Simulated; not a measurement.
**LaAlO3: density, localisation and related maps**

The calculation's input:

```
crystal:
  lattice:
    - [3.8412017961, 0.0, 0.0]
    - [0.0, 3.8412017961, 0.0]
    - [0.0, 0.0, 3.8412017961]
  atoms:
    - { symbol: La, position: [0.5, 0.5, 0.5] }
    - { symbol: Al, position: [0.0, 0.0, 0.0] }
    - { symbol: O, position: [0.0, 0.0, 0.5] }
    - { symbol: O, position: [0.0, 0.5, 0.0] }
    - { symbol: O, position: [0.5, 0.0, 0.0] }
hamiltonian:
  xc: pbesol
  pseudopotentials: { kind: paw }
  dispersion: d3bj
kpoints:
  mp_grid: { grid: [7, 7, 7] }
scf:
  occupations: { method: fermi_dirac, width: 0.05 }
output:
  forces: true
  stress: true
  eigenvalues: true
  write_density: true
  write_potential: true
  elf: true
  volumetric_format: npy
```

Run with:

```sh
dft run input.yaml --threads 2 --pin off --max-ram 5120MiB --backend cpu --events-out ev --progress --plain --runs-dir out
```

Below, planes, directions and counts refer to the conventional cell (a = 3.84 Å, b = 3.84 Å, c = 3.84 Å, α = 90.00°, β = 90.00°, γ = 90.00°).

Space group Pm-3m; computed pressure about −14 GPa in this cell.

Level of theory: the program Kohn-Sham DFT of a periodic cell, PBEsol with D3(BJ), built-in PAW.

In a PAW calculation such maps are meaningful between the atoms, not at the nuclei.

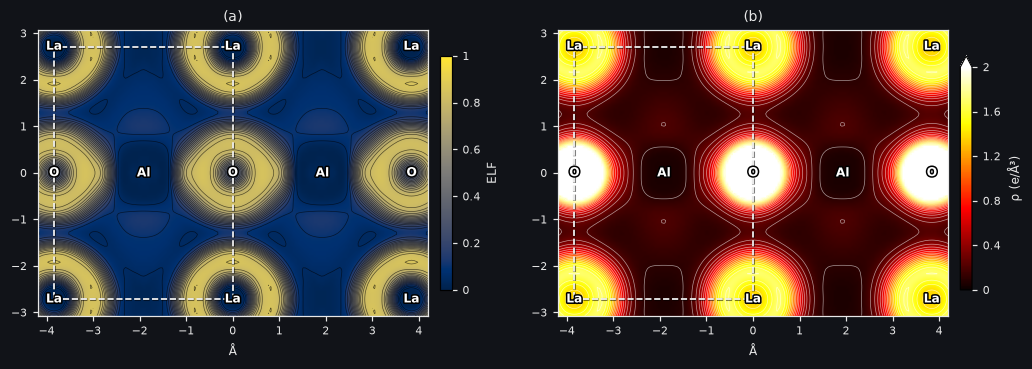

Figure 1. (a) ELF; (b) valence charge density (pseudo) on the (101̄) plane of the conventional cell.

### Interpret the plot.

The section cuts through La, Al and O sites.
Al–O (1.92 Å): the density is about 0.56 e/Å³ at the midpoint; the ELF peaks at about 0.85 in the valence shell of O, 0.6 Å from its nucleus, and is about 0.75 at the midpoint.
La–O (2.72 Å): the density is about 0.24 e/Å³ at the midpoint; the ELF is about 0.15 at the midpoint; a largely ionic contact.
Between the atoms the lowest density in this plane is 0.05 e/Å³.
The features right at La lie inside the PAW spheres, where the map follows smoothed inner orbitals and isn't to be read closely.

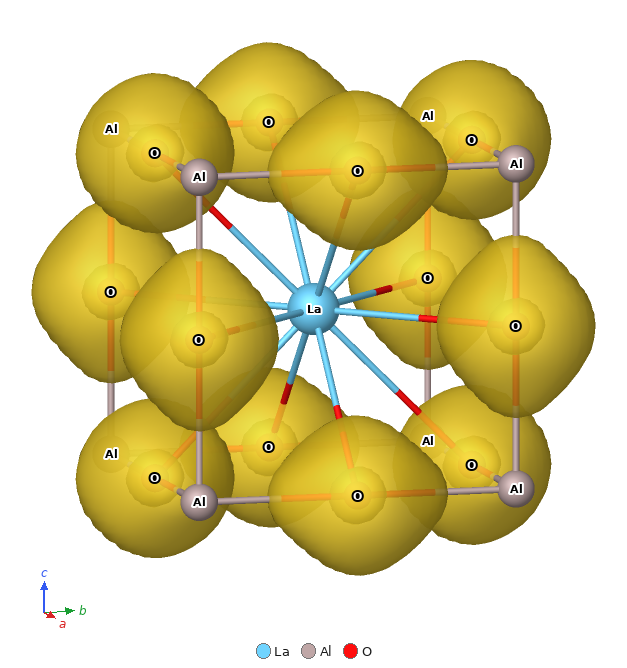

Figure 2. Isosurface of the electron localisation function at 0.65 (yellow), seen slightly off an axis. Only the valence region is drawn (cores and ρ < 0.01 e/Å³ removed). Sticks mark near contacts.

### Identify the bonds, lone pairs and shells in this picture.

At this value the surface marks out three regions on O in which the atom's valence shell and bonds are merged, counted in one cell of 5 atoms. Regions shared between cells count once.

### Does the calculation make it a metal, or give it a gap?

It is gapped, with a Kohn–Sham gap of 3.4 eV on the k-point mesh (the band edges may lie off the mesh, which would make the gap smaller).

The PBEsol+D3(BJ) single point behind this (5 atoms in its input) took 1 s on 2 threads of Arm Neoverse V2, with a peak memory of 0.34 GiB. The host was shared with other jobs. The program was a development build.
